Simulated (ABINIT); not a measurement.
**Run report: SrO, single-point calculation**

- system: SrO (2 atoms in the cell)
- method: Kohn-Sham DFT of a periodic cell, SCAN with D4, JTH PAW PBE v2.0, spin-polarised (ABINIT 10.8.3)

The structure derives from an entry of the Crystallography Open Database.

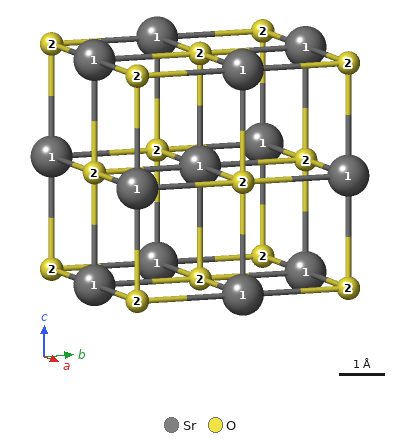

The structure as given in the input (ball-and-stick view of the cell 4 times as large as that of the calculation, set on its symmetry axes, seen slightly off an axis; atoms are numbered from 1 in the order of the input). Near neighbours in the crystal (not all of them lie inside the picture): Sr has 6 O at 2.57 Å; O has 6 Sr at 2.57 Å.

**The input**
```python
import json, os
import numpy as np
from ase.units import GPa
from ase.calculators.mixing import SumCalculator
from dftd4.ase import DFTD4
from ase.calculators.abinit import Abinit, AbinitProfile
from ase import Atoms

atoms = Atoms(['Sr', 'O'],
              cell=[[0.0, 2.5663, 2.5663], [2.5663, 0.0, 2.5663], [2.5663, 2.5663, 0.0]],
              scaled_positions=[[0.5, 0.5, 0.5], [0.0, 0.0, 0.0]],
              pbc=True)
atoms.set_initial_magnetic_moments([-0.56, 0.0])

profile = AbinitProfile(command='abinit', pp_paths=[os.path.abspath('pseudos')])
params = dict(
    pps='pawxml', xc='PBE',
    ecut=761.9188,
    pawecutdg=1360.5693,
    kptopt=1,
    ngkpt=[6, 6, 6],
    nshiftk=1,
    shiftk=[0.0, 0.0, 0.0],
    ixc=-263267,
    usekden=1,
    pawxcdev=0,
    nband=12,
    occopt=1,
    spinmagntarget=0.0,
    nstep=100,
    tolvrs=1e-14,
    diemac=1.0,
    nline=1,
    prtwf=0,
    prtden=0,
)

atoms.calc = SumCalculator([Abinit(profile=profile, directory='run', **params), DFTD4(method='scan')])
energy = atoms.get_potential_energy()
forces = atoms.get_forces()
stress = atoms.get_stress()
print(f'energy {energy:.6f} eV')
print('forces (eV/A)')
print(np.round(forces, 5))
print('stress (GPa, Voigt, tension positive)', np.round(stress / GPa, 4))
json.dump(dict(energy=energy, forces=forces.tolist(), stress=stress.tolist(), cell=atoms.cell.tolist(), frac=atoms.get_scaled_positions(wrap=False).tolist()), open('results.json', 'w'))
```

**File abinit.in**
```
spinat
0.00000000000000 0.00000000000000 -0.56000000000000
0.00000000000000 0.00000000000000 0.00000000000000
diemac 1.0
ecut 761.9188 eV
ixc -263267
kptopt 1
natom 2
nband 12
ngkpt
6 6 6
nline 1
nshiftk 1
nsppol 2
nstep 100
occopt 1
pawecutdg 1360.5693 eV
pawxcdev 0
prtden 0
prtwf 0
shiftk
0.0 0.0 0.0
spinmagntarget 0.0
tolvrs 1e-14
usekden 1
#Definition of the unit cell
acell
1.00000000000000 1.00000000000000 1.00000000000000 Angstrom
rprim
0.00000000000000 2.56630000000000 2.56630000000000
2.56630000000000 0.00000000000000 2.56630000000000
2.56630000000000 2.56630000000000 0.00000000000000
chkprim 0 # Allow non-primitive cells
#Definition of the atom types
ntypat 2
znucl 8 38
#Enumerate different atomic species
typat
 2 1
pseudos "./pseudos/O.GGA_PBE-JTH.xml,
./pseudos/Sr.GGA_PBE-JTH.xml"
#Definition of the atoms
xcart
4.84960415673531 4.84960415673531 4.84960415673531
0.00000000000000 0.00000000000000 0.00000000000000
chkexit 1 # abinit.exit file in the running directory terminates after the current SCF
```

Hardware: 1 thread of Arm Neoverse N1, 98 GiB of memory available, shared host.

Command:
```bash
python run.py
```

**Output**
```
energy -958.284182 eV
forces (eV/A)
[[-0.  0.  0.]
 [ 0. -0. -0.]]
stress (GPa, Voigt, tension positive) [-0.4686 -0.4686 -0.4686 -0.     -0.     -0.    ]
```

**Summary**

| quantity | value |
| --- | --- |
| outcome | converged |
| space group (tolerance 0.01 Å) | Fm-3m (225) |
| electrons treated | 16 |
| free energy | −958.2842 eV |
| dispersion energy | −0.1023 eV |
| Fermi energy | 4.300 eV |
| net moment of the cell (fixed by the input) | 0.00 μB |
| pressure | 0.47 GPa |
| largest force (length of the vector) | under 0.001 eV/Å |
| wall time | 5.2 min |
| peak memory | 0.18 GiB |

Settings noted for this run: tolvrs set to 1e-14; nline set to 1; diemac set to 1.0. Points of doubt noted for this run: libxc opposed gradients.
